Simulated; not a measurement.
Run report: MoTe2, single-point calculation (part 1 of 2)

System: MoTe2 (P-3m1, 54 atoms in the cell).
Method: DFT PBE, scalar-relativistic, plane waves, PAW, no spin polarisation.

The structure derives from a Materials Project entry. Figures and captions count atoms from 1; the log counts them from 0 in places.

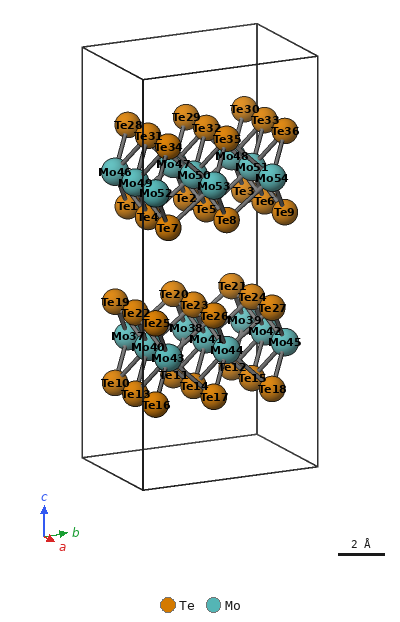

The structure as given in the input (ball-and-stick view of the cell of the calculation, with the vacuum cut short, seen slightly off an axis; atoms are numbered from 1 in the order of the input). An atom can appear more than once, as a periodic image.

## Results in brief

- outcome: converged
- space group (tolerance 0.01 Å): P-3m1 (164)
- electrons treated: 828
- free energy: −340501.1687 eV
- Fermi energy: 5.089 eV
- gap on the k-point mesh: 1.03 eV
- largest force (length of the vector): 0.228 eV/Å
- hardware: 8 threads of Arm Neoverse V1, 24 GiB of memory available, shared host
- wall time: 1.8 min (CPU time 12 min)
- peak memory: 14 GiB

## Notes

Warnings of the run: the structure was made exactly symmetric.

## The input
```yaml
crystal:
  lattice:
    - [10.681175, 0.0, 0.0]
    - [-5.340588, 9.250169, 0.0]
    - [0.0, 0.0, 24.811262]
  atoms:
    - { symbol: Te, position: [0.111111, 0.222222, 0.079371] }
    - { symbol: Te, position: [0.111111, 0.555556, 0.079371] }
    - { symbol: Te, position: [0.111111, 0.888889, 0.079371] }
    - { symbol: Te, position: [0.444444, 0.222222, 0.079371] }
    - { symbol: Te, position: [0.444444, 0.555556, 0.079371] }
    - { symbol: Te, position: [0.444444, 0.888889, 0.079371] }
    - { symbol: Te, position: [0.777778, 0.222222, 0.079371] }
    - { symbol: Te, position: [0.777778, 0.555556, 0.079371] }
    - { symbol: Te, position: [0.777778, 0.888889, 0.079371] }
    - { symbol: Te, position: [0.222222, 0.111111, 0.776361] }
    - { symbol: Te, position: [0.222222, 0.444444, 0.776361] }
    - { symbol: Te, position: [0.222222, 0.777778, 0.776361] }
    - { symbol: Te, position: [0.555556, 0.111111, 0.776361] }
    - { symbol: Te, position: [0.555556, 0.444444, 0.776361] }
    - { symbol: Te, position: [0.555556, 0.777778, 0.776361] }
    - { symbol: Te, position: [0.888889, 0.111111, 0.776361] }
    - { symbol: Te, position: [0.888889, 0.444444, 0.776361] }
    - { symbol: Te, position: [0.888889, 0.777778, 0.776361] }
    - { symbol: Te, position: [0.222222, 0.111111, 0.920629] }
    - { symbol: Te, position: [0.222222, 0.444444, 0.920629] }
    - { symbol: Te, position: [0.222222, 0.777778, 0.920629] }
    - { symbol: Te, position: [0.555556, 0.111111, 0.920629] }
    - { symbol: Te, position: [0.555556, 0.444444, 0.920629] }
    - { symbol: Te, position: [0.555556, 0.777778, 0.920629] }
    - { symbol: Te, position: [0.888889, 0.111111, 0.920629] }
    - { symbol: Te, position: [0.888889, 0.444444, 0.920629] }
    - { symbol: Te, position: [0.888889, 0.777778, 0.920629] }
    - { symbol: Te, position: [0.111111, 0.222222, 0.223639] }
    - { symbol: Te, position: [0.111111, 0.555556, 0.223639] }
    - { symbol: Te, position: [0.111111, 0.888889, 0.223639] }
    - { symbol: Te, position: [0.444444, 0.222222, 0.223639] }
    - { symbol: Te, position: [0.444444, 0.555556, 0.223639] }
    - { symbol: Te, position: [0.444444, 0.888889, 0.223639] }
    - { symbol: Te, position: [0.777778, 0.222222, 0.223639] }
    - { symbol: Te, position: [0.777778, 0.555556, 0.223639] }
    - { symbol: Te, position: [0.777778, 0.888889, 0.223639] }
    - { symbol: Mo, position: [0.111111, 0.222222, 0.848459] }
    - { symbol: Mo, position: [0.111111, 0.555556, 0.848459] }
    - { symbol: Mo, position: [0.111111, 0.888889, 0.848459] }
    - { symbol: Mo, position: [0.444444, 0.222222, 0.848459] }
    - { symbol: Mo, position: [0.444444, 0.555556, 0.848459] }
    - { symbol: Mo, position: [0.444444, 0.888889, 0.848459] }
    - { symbol: Mo, position: [0.777778, 0.222222, 0.848459] }
    - { symbol: Mo, position: [0.777778, 0.555556, 0.848459] }
    - { symbol: Mo, position: [0.777778, 0.888889, 0.848459] }
    - { symbol: Mo, position: [0.222222, 0.111111, 0.151541] }
    - { symbol: Mo, position: [0.222222, 0.444444, 0.151541] }
    - { symbol: Mo, position: [0.222222, 0.777778, 0.151541] }
    - { symbol: Mo, position: [0.555556, 0.111111, 0.151541] }
    - { symbol: Mo, position: [0.555556, 0.444444, 0.151541] }
    - { symbol: Mo, position: [0.555556, 0.777778, 0.151541] }
    - { symbol: Mo, position: [0.888889, 0.111111, 0.151541] }
    - { symbol: Mo, position: [0.888889, 0.444444, 0.151541] }
    - { symbol: Mo, position: [0.888889, 0.777778, 0.151541] }
basis:
  ecutwfc: 420
  fft_grid_basis: typed
kpoints:
  mp_grid: { grid: [3, 3, 1] }
hamiltonian:
  xc: pbe
  pseudopotentials: { kind: paw }
scf:
  occupations: { method: gaussian, width: 0.05 }
output:
  forces: true
  stress: false
  eigenvalues: true
  bader: false
  write_density: true
  volumetric_format: npy
```

Command:
```bash
dft run input.yaml --threads 8 --pin off --max-ram 16384MiB --backend cpu --events-out ev --progress --plain --runs-dir out
```

## Output
```
Warning: the atoms were moved onto the symmetric positions of the space group found under crystal.symmetry.tolerance 1.0e-5 (fractional; no operation is sought that the atoms, as they stand in a round, miss by more than twice it, and no atom is moved by as much as it), and the run uses the moved positions. Before a round's move an operation carried an atom to 1.42e-5 Å from where it should land, the largest such distance. Atom 4 (counting from 0) moved farthest, by 8.22e-6 Å; the longest move in fractions of the cell, of whichever atom, is 0.06 of the tolerance, in 1 round. To run the atoms as typed, lower crystal.symmetry.tolerance until the operations that they miss are no longer found, or set crystal.symmetry.detect: false (a key that needs symmetry detection or time reversal refuses this as the deck is read). The positions used, in the order of the run's atom list: position: [0.11111111111111112, 0.22222222222222224, 0.079371]; position: [0.11111111111111112, 0.5555555555555556, 0.079371]; position: [0.11111111111111112, 0.888888888888889, 0.079371]; position: [0.4444444444444445, 0.22222222222222224, 0.079371]; position: [0.4444444444444445, 0.5555555555555556, 0.079371]; position: [0.4444444444444445, 0.888888888888889, 0.079371]; position: [0.7777777777777778, 0.22222222222222224, 0.079371]; position: [0.7777777777777778, 0.5555555555555556, 0.079371]; position: [0.7777777777777778, 0.888888888888889, 0.079371]; position: [0.22222222222222224, 0.11111111111111112, 0.776361]; position: [0.22222222222222224, 0.4444444444444445, 0.776361]; position: [0.22222222222222224, 0.7777777777777778, 0.776361]; position: [0.5555555555555556, 0.11111111111111112, 0.776361]; position: [0.5555555555555556, 0.4444444444444445, 0.776361]; position: [0.5555555555555556, 0.7777777777777778, 0.776361]; position: [0.888888888888889, 0.11111111111111112, 0.776361]; position: [0.888888888888889, 0.4444444444444445, 0.776361]; position: [0.888888888888889, 0.7777777777777778, 0.776361]; position: [0.22222222222222224, 0.11111111111111112, 0.920629]; position: [0.22222222222222224, 0.4444444444444445, 0.920629]; position: [0.22222222222222224, 0.7777777777777778, 0.920629]; position: [0.5555555555555556, 0.11111111111111112, 0.920629]; position: [0.5555555555555556, 0.4444444444444445, 0.920629]; position: [0.5555555555555556, 0.7777777777777778, 0.920629]; position: [0.888888888888889, 0.11111111111111112, 0.920629]; position: [0.888888888888889, 0.4444444444444445, 0.920629]; position: [0.888888888888889, 0.7777777777777778, 0.920629]; position: [0.11111111111111112, 0.22222222222222224, 0.223639]; position: [0.11111111111111112, 0.5555555555555556, 0.223639]; position: [0.11111111111111112, 0.888888888888889, 0.223639]; position: [0.4444444444444445, 0.22222222222222224, 0.223639]; position: [0.4444444444444445, 0.5555555555555556, 0.223639]; position: [0.4444444444444445, 0.888888888888889, 0.223639]; position: [0.7777777777777778, 0.22222222222222224, 0.223639]; position: [0.7777777777777778, 0.5555555555555556, 0.223639]; position: [0.7777777777777778, 0.888888888888889, 0.223639]; position: [0.11111111111111112, 0.22222222222222224, 0.848459]; position: [0.11111111111111112, 0.5555555555555556, 0.848459]; position: [0.11111111111111112, 0.888888888888889, 0.848459]; position: [0.4444444444444445, 0.22222222222222224, 0.848459]; position: [0.4444444444444445, 0.5555555555555556, 0.848459]; position: [0.4444444444444445, 0.888888888888889, 0.848459]; position: [0.7777777777777778, 0.22222222222222224, 0.848459]; position: [0.7777777777777778, 0.5555555555555556, 0.848459]; position: [0.7777777777777778, 0.888888888888889, 0.848459]; position: [0.22222222222222224, 0.11111111111111112, 0.151541]; position: [0.22222222222222224, 0.4444444444444445, 0.151541]; position: [0.22222222222222224, 0.7777777777777778, 0.151541]; position: [0.5555555555555556, 0.11111111111111112, 0.151541]; position: [0.5555555555555556, 0.4444444444444445, 0.151541]; position: [0.5555555555555556, 0.7777777777777778, 0.151541]; position: [0.888888888888889, 0.11111111111111112, 0.151541]; position: [0.888888888888889, 0.4444444444444445, 0.151541]; position: [0.888888888888889, 0.7777777777777778, 0.151541]; The lattice was moved too: crystal.lattice keeps the space group found at crystal.symmetry.tolerance 1.0e-5 only nearly: the operation that it misses by the most changes a squared length by the fraction 1.08e-7. The run uses the lattice that is a stretch of the typed one, with no rotation, onto the one that keeps every operation to a double's rounding (on a very oblique basis the stretch itself rounds by more); the deck's lattice vector that moved farthest moved by 2.95e-7 Å. To run the lattice as typed, set crystal.symmetry.tolerance under 3.38e-8, the least fraction by which an operation that the lattice misses changes a squared length (the same key also sets how far an atom may lie from its image, so lowering it can lose operations that the atoms keep only within it), or set crystal.symmetry.detect: false, as for the atoms. crystal.lattice made exact, in Å and degrees: [[10.681175062199536, 2.886751349436023e-7, 0.0], [-5.340587781099767, 9.250168801796061, 0.0], [0.0, 0.0, 24.811262]]. Pasted over the deck's crystal.lattice, beside positions in fractional coordinates, it runs the same cell (given as lengths and angles, that cell in the form's own orientation, a rigid turn of the misfit's size from the one run here, for which a checkpoint.post_process_only pass over this run's state can be refused: where this run relaxes nothing, give such a pass this deck's own crystal.lattice, as typed; behind a relaxation, as crystal.lattice, the state's own cell, identity.cell in its checkpoint.json), and a matrix so pasted ends this notice, except on a very skew basis of the lattice, where the rounding of the pasted numbers themselves can read as a misfit: the cell is then moved again, and that move is told again. The lattice as run is in this notice's lattice.as_run_ang field (Run.prep()["deck_notices"] in Python, the deck_notice line of an events file, deck_notices of dft run --dry-run=json, or deck_notices in record.json in the deck's checkpoint.write directory).
Engine: dft, aarch64-unknown-linux-gnu
Pseudopotentials: kind: paw
Pseudopotential: Te, paw, valence charge 16, recommended cutoff 420 eV (normal), Te.paw
Pseudopotential: Mo, paw, valence charge 14, recommended cutoff 420 eV (normal), Mo.paw
Functional definition: PBE
  parameter kappa = 0.804
  parameter beta = 0.06672455060314922
  exchange = pbe_x(kappa = kappa, mu = beta*pi^2/3)
  correlation = pbe_c(beta = beta)
Crystal: 54 atoms, lattice volume = 2451.419 Å³
Basis set: ecut = 420 eV, 47837 PW (Γ), exchange–correlation on 144×144×360 points (8 copies of the dense FFT grid, shifted against one another)
Bands: 497, of which v1, the nominal top of the filled ones, is band 414 counted from 1 (413 counted from 0)
Symmetry: 108 space group operations
Space group: P-3m1 (ITA 164), of the structure as read, at distance tolerance 1.3e-4 Å
k-points: 3 of 9
Non-local potential: Te, projectors of the file, l = 0: 2, l = 1: 2, l = 2: 2, l = 3: 2
Non-local potential: Mo, projectors of the file, l = 0: 3, l = 1: 2, l = 2: 2, l = 3: 1
PAW form: soft (Blöchl's): semilocal exchange-correlation on the pseudo side does not see the compensation charge
PAW one-centre angular grid: Te, 590 points (default); XC on 64 Gauss nodes
PAW one-centre angular grid: Mo, 590 points (default); XC on 64 Gauss nodes
Initial density: superposition of atomic densities (neutral atoms: chi_scale 0, normalization atom), corrected by the library's trained network
Initial wavefunctions: pseudopotential atomic-orbital guess
Functional: x = pbe(κ = 0.804, μ = 0.2195149727645171), c = pbe(β = 0.06672455060314922)
SCF iter   1: F=—  HF=-340501.110453 eV  |F-HF|=—  |Δ(HF+E_count)|=         —  Δρ=3.61e-3  dr2=7.64e-1  ethr=1.77e-3  ⟨swp⟩=7.7  Hψ=5888  notcnv=0  defer=9
preconditioner: auto → Resta (q_TF=auto, 2.277 Å⁻¹)  ε∞=4.7  [insulator: Δε(μ)=1.033 eV  Ē_g=6.984 eV  σ=0.050 eV  W_gap=1.00  n_scr=484 (ndim 8)  ℏωp=13.5 eV  f_vac=0.420  D(μ)=0.00/eV (n_scr^D=0)  ε∞_Penn≈4.7  vacuum switching on, ρ_ref=3.5e-3 e/Å³]
SCF iter   2: F=—  HF=-340501.144176 eV  |F-HF|=—  |Δ(HF+E_count)|=   3.37e-2  Δρ=2.12e-3  dr2=2.27e-1  ethr=9.23e-5  ⟨swp⟩=2.0  Hψ=2233  notcnv=0  defer=218
SCF iter   3: F=—  HF=-340501.147495 eV  |F-HF|=—  |Δ(HF+E_count)|=   3.32e-3  Δρ=1.38e-3  dr2=2.32e-2  ethr=2.74e-5  ⟨swp⟩=2.0  Hψ=1607  notcnv=0  defer=167
automatic band count: iteration 3 solves 480 bands in place of 497: the levels show a gap, and the empty bands left out lie too high to hold charge; the band table lists the bands solved (type scf.n_extra_bands for more)
SCF iter   4: F=—  HF=-340501.169394 eV  |F-HF|=—  |Δ(HF+E_count)|=   2.19e-2  Δρ=5.36e-4  dr2=1.96e-2  ethr=2.80e-6  ⟨swp⟩=3.0  Hψ=1806  notcnv=0  defer=167
SCF iter   5: F=—  HF=-340501.167973 eV  |F-HF|=—  |Δ(HF+E_count)|=   1.42e-3  Δρ=8.92e-5  dr2=3.00e-4  ethr=2.37e-6  ⟨swp⟩=2.0  Hψ=1649  notcnv=0  defer=167
SCF iter   6: F=—  HF=-340501.167730 eV  |F-HF|=—  |Δ(HF+E_count)|=   2.43e-4  Δρ=4.23e-5  dr2=1.16e-4  ethr=3.62e-8  ⟨swp⟩=3.0  Hψ=1930  notcnv=0  defer=167
SCF iter   7: F=—  HF=-340501.167741 eV  |F-HF|=—  |Δ(HF+E_count)|=   1.11e-5  Δρ=1.09e-5  dr2=6.94e-6  ethr=1.41e-8  ⟨swp⟩=2.0  Hψ=1650  notcnv=0  defer=167
SCF iter   8: F=—  HF=-340501.168725 eV  |F-HF|=—  |Δ(HF+E_count)|=   9.84e-4  Δρ=3.20e-6  dr2=4.38e-7  ethr=8.39e-10  ⟨swp⟩=2.0  Hψ=1864  notcnv=0  defer=167
iter 9 met the thresholds in force, and the SCF goes on: an eigenvalue changes by 18.07 meV, over its tolerance of 10.00 meV (output.eigenvalues, Limitations)
SCF iter   9: F=-340501.168725 eV  HF=-340501.168725 eV  |F-HF|=1.05e-8  |Δ(HF+E_count)|=   2.11e-7  Δρ=8.70e-7  dr2=3.22e-8  ethr=1.21e-11  ⟨swp⟩=12.3  Hψ=6562  notcnv=0
SCF iter  10: F=-340501.168725 eV  HF=-340501.168725 eV  |F-HF|=2.21e-9  |Δ(HF+E_count)|=   2.20e-8  Δρ=2.60e-7  dr2=3.36e-9  ethr=3.88e-12  ⟨swp⟩=11.3  Hψ=8766  notcnv=0
automatic band count: iteration 10 solves 497 bands in place of 480: a close was put off (the solve for the band table moved charge between bands, a missing level was not ruled out, or levels still moved), so the SCF goes on and keeps every band
SCF 1 converged in 10 iterations: F = -340501.168725 eV  dr2 = 3.36e-9
  greatest PAW one-centre occupation: 0.998 electrons in one spin orbital (limit 2), on the Mo atom at site 53 (counted from 0), in its partial waves of l = 0
```

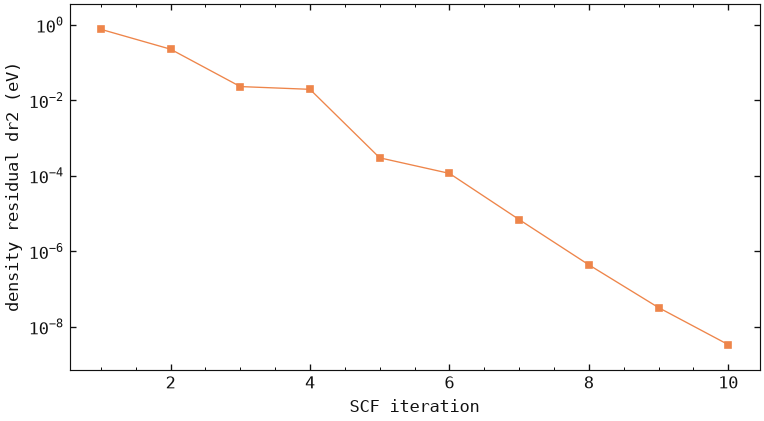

Convergence of the self-consistent field: density residual dr2 against the SCF iteration. The residual falls at every step.

```
SCF converged after 10 iterations
an eigenvalue changed by more than its tolerance at an iteration that met the thresholds in force, so the SCF went on 1 time: at the last check that was made one still changed by 18.07 meV, over its tolerance of 10.00 meV (output.eigenvalues, Limitations)
the last check of whether an eigenvalue changes by more than its tolerance under the output density was not made (no_room)
Free energy (F): -340501.168725 eV
Harris-Foulkes:  -340501.168725 eV  (|F-HF|=2.21e-9)
Internal energy: -340501.168725 eV  (E = F + TS)
E sigma→0 (E₀):  -340501.168725 eV
Fermi energy:    5.088569 eV
--- Per-component energies (eV) ---
  E_band       = -16676.337543
  E_kinetic    = 14459.897196
  E_local      = -560237.408609  (includes V_loc(G=0)·N_el)
  E_nonlocal   = -8574.324299
  E_hartree    = 280922.619037
  E_xc         = -7779.978405
  E_vxc        = -7875.521030  (∫ρ·V_xc dr)
  E_paw        = -225485.387734  (= ΣΔE_a)
  E_vpaw       = -16294.174477  (= ΣTr[D̂ρ^β])
  E_aug_tail   = -0.005854  (compensation charges beyond the density's cutoff)
  E_ewald      = 166193.419942
  E_smearing   = -0.000000  (= −TS)
  E_closure    = -0.000000  (closes the sum)
  Σ components = -340501.168725   (vs F -340501.168725, Δ=0.00e0)
```
